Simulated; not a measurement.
# A series of single points on MoTe$_{2}$

System: MoTe$_{2}$ (P-6m2, 3 atoms in the cell).
Method: DFT r2SCAN, scalar-relativistic, plane waves, PAW, no spin polarisation.

The 9 runs differ only in the geometry, by a strain of the cell at fixed fractional positions. Against run 5, the strain is εzz = η. The structure derives from a Materials Project entry.

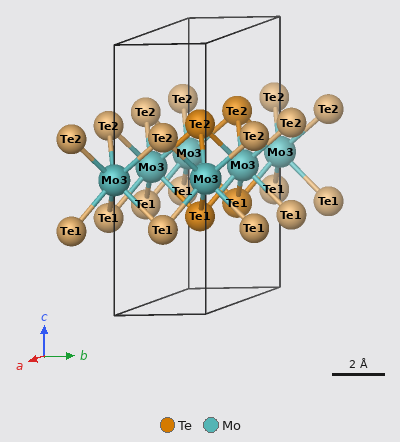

Figure 1. The structure of run 5 (ball-and-stick view of the 2 × 1 repeat of the cell, with the vacuum cut short, seen slightly off an axis; neighbours outside the cell are drawn fainter; atoms are numbered from 1 in the order of the input).

### Input of run 5
```yaml
crystal:
  lattice:
    - [3.560232814, 0.0, 0.0]
    - [-1.780116407, 3.0832520603, 0.0]
    - [0.0, 0.0, 17.6992983982]
  atoms:
    - { symbol: Te, position: [0.3333333333, 0.6666666667, 0.89785545] }
    - { symbol: Te, position: [0.3333333333, 0.6666666667, 0.10214455] }
    - { symbol: Mo, position: [0.0, 0.0, 0.0] }
basis:
  ecutwfc: 500
kpoints:
  mp_grid: { grid: [12, 12, 2] }
hamiltonian:
  xc: r2scan
scf:
  occupations: { method: gaussian, width: 0.05 }
output:
  forces: true
  stress: true
  eigenvalues: true
```

Command:
```bash
dft run input.yaml --threads 1 --pin off --max-ram 2560MiB --backend cpu --events-out ev --progress --plain --runs-dir out
```

Run 4 differs from it as follows:
```diff
-    - [0.0, 0.0, 17.6992983982]
+    - [0.0, 0.0, 17.3488172418]
```

### Results, with one run withheld

```tsv
run	strain parameter η (%)	free energy per atom, from the lowest run given (meV)	pressure (GPa)	gap on the mesh (eV)
1	−4.9505	23.98	1.95	1.04
2	−3.9604	12.49	1.42	1.06
3	−2.9703	4.51	0.92	1.08
4	−1.9802	?	?	?
5	0.0000	0.00	−0.42	1.14
6	0.9901	4.47	−0.82	1.16
7	1.9802	11.70	−1.19	1.18
8	2.4752	16.30	−1.37	1.19
9	2.9703	21.55	−1.54	1.19
```

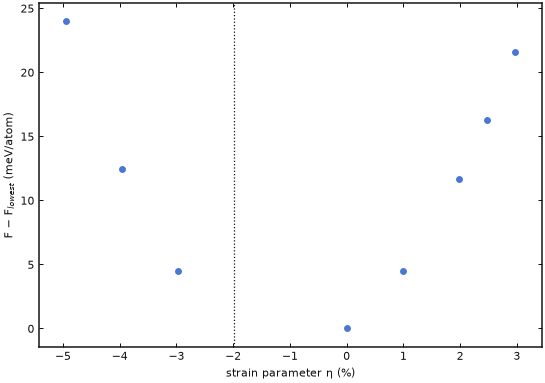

Figure 2. Free energy per atom of the runs given; the dotted line marks run 4.

What should run 4 give?

A cubic polynomial in the coordinate, fitted to the 8 runs given, misses them by at most 0.01 meV per atom. With x = η + 0.4332, it reads F = −1.0702 + 1.7964 x + 1.5105 x² − 0.025362 x³ (meV per atom). At run 4 it gives −0.14 meV per atom, and the run itself gives −0.13. The fit has its minimum at η = −1.0192 %. The gap on the mesh goes, without turning, from 1.04 eV in run 1 to 1.19 eV in run 9; run 4 has 1.10 eV. These are gaps of this functional on this mesh, which can miss the band edges; they aren't the measured gap.

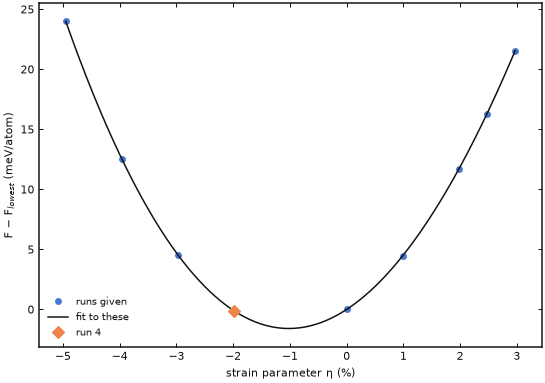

Figure 3. The fit and the withheld run.

### Output, shortened to warnings, some set-up lines, iterations and results (run 4)
```
Basis set: ecut = 500 eV, 4887 PW (Γ), exchange–correlation on 108×108×512 points (64 copies of the dense FFT grid, shifted against one another)
Symmetry: 12 space group operations
k-points: 38 of 288 (time reversal used)
Initial density: superposition of atomic densities (neutral atoms: chi_scale 0, normalization atom), corrected by the library's trained network
[...]
SCF iter   1: F=—  HF=-18958.058762 eV  |F-HF|=—  |Δ(HF+E_count)|=         —  Δρ=5.01e-3  dr2=8.64e-2  dr2_τ=1.90e-2  ethr=1.77e-3  ⟨swp⟩=9.4  Hψ=5478  notcnv=0
SCF iter   2: F=—  HF=-18958.089472 eV  |F-HF|=—  |Δ(HF+E_count)|=   3.07e-2  Δρ=4.18e-3  dr2=7.83e-2  dr2_τ=8.69e-3  ethr=1.88e-4  ⟨swp⟩=3.0  Hψ=1972  notcnv=0  defer=38
SCF iter   3: F=—  HF=-18958.082127 eV  |F-HF|=—  |Δ(HF+E_count)|=   7.35e-3  Δρ=1.95e-3  dr2=2.63e-3  dr2_τ=1.96e-4  ethr=1.70e-4  ⟨swp⟩=2.0  Hψ=1288  notcnv=0
SCF iter   4: F=—  HF=-18958.086688 eV  |F-HF|=—  |Δ(HF+E_count)|=   4.56e-3  Δρ=2.42e-4  dr2=1.34e-4  dr2_τ=2.08e-5  ethr=5.73e-6  ⟨swp⟩=3.3  Hψ=2134  notcnv=0
SCF iter   5: F=—  HF=-18958.086722 eV  |F-HF|=—  |Δ(HF+E_count)|=   3.40e-5  Δρ=6.66e-5  dr2=5.30e-6  dr2_τ=5.40e-7  ethr=2.91e-7  ⟨swp⟩=2.2  Hψ=1704  notcnv=0
SCF iter   6: F=—  HF=-18958.086813 eV  |F-HF|=—  |Δ(HF+E_count)|=   9.12e-5  Δρ=1.69e-5  dr2=4.69e-7  dr2_τ=2.34e-8  ethr=1.15e-8  ⟨swp⟩=2.5  Hψ=1546  notcnv=0
SCF iter   7: F=-18958.086815 eV  HF=-18958.086815 eV  |F-HF|=1.05e-7  |Δ(HF+E_count)|=   1.26e-6  Δρ=3.99e-6  dr2=4.45e-8  dr2_τ=1.52e-9  ethr=2.17e-10  ⟨swp⟩=8.0  Hψ=5011  …
SCF 1 converged in 7 iterations: F = -18958.086815 eV  dr2 = 4.45e-8
SCF converged after 7 iterations
Free energy (F): -18958.086815 eV
Harris-Foulkes:  -18958.086815 eV  (|F-HF|=1.05e-7)
Internal energy: -18958.086815 eV  (E = F + TS)
E sigma→0 (E₀):  -18958.086815 eV
Fermi energy:    2.262770 eV
--- Per-component energies (eV) ---
  E_band       = -1090.767439
  E_kinetic    = 802.577105
  E_local      = -26976.795081  (includes V_loc(G=0)·N_el)
  E_nonlocal   = -476.730885
  E_hartree    = 13469.185807
  E_xc         = -409.040751
  E_vxc        = -479.902825  (∫ρ·V_xc dr)
  E_paw        = -12591.269777  (= ΣΔE_a)
  E_vpaw       = -929.034406  (= ΣTr[D̂ρ^β])
  E_aug_tail   = -0.000076  (compensation charges beyond the density's cutoff)
  E_vtau       = 30.769867  (kinetic-family band-sum trace: ∫τ·v_τ [+ j·A + Jᵃ·Aᵃ] dr)
  E_ewald      = 7223.638335
  E_core_change = 0.348507  (= ΣΔE_core)
  E_smearing   = -0.000000  (= −TS)
  E_closure    = 0.000000  (closes the sum)
  Σ components = -18958.086815   (vs F -18958.086815, Δ=0.00e0)
--- Forces (eV/Å), atoms counted from 1 ---
  atom   1  Te    -0.00000000    -0.00000000    -0.25326530
  atom   2  Te    -0.00000000    -0.00000000     0.25326530
  atom   3  Mo     0.00000000     0.00000000     0.00000000
  max |Σ_I F_I| component: 9.25e-18 eV/Å
--- Stress (GPa, compression-positive) ---
        0.292335      -0.000000      -0.000000
        0.000000       0.292335       0.000000
       -0.000000       0.000000       0.754936
  P = ⅓ Tr σ = 0.4465 GPa (4.465 kbar)
```

Cost: 9 timed runs behind this (r2SCAN single point; inputs of 3 atoms) needed 15 to 28 s of wall time each (median 24 s), on one thread of virtual AMD Turin (Zen 5). The hosts were shared, so the times are rough. The program was a development build.
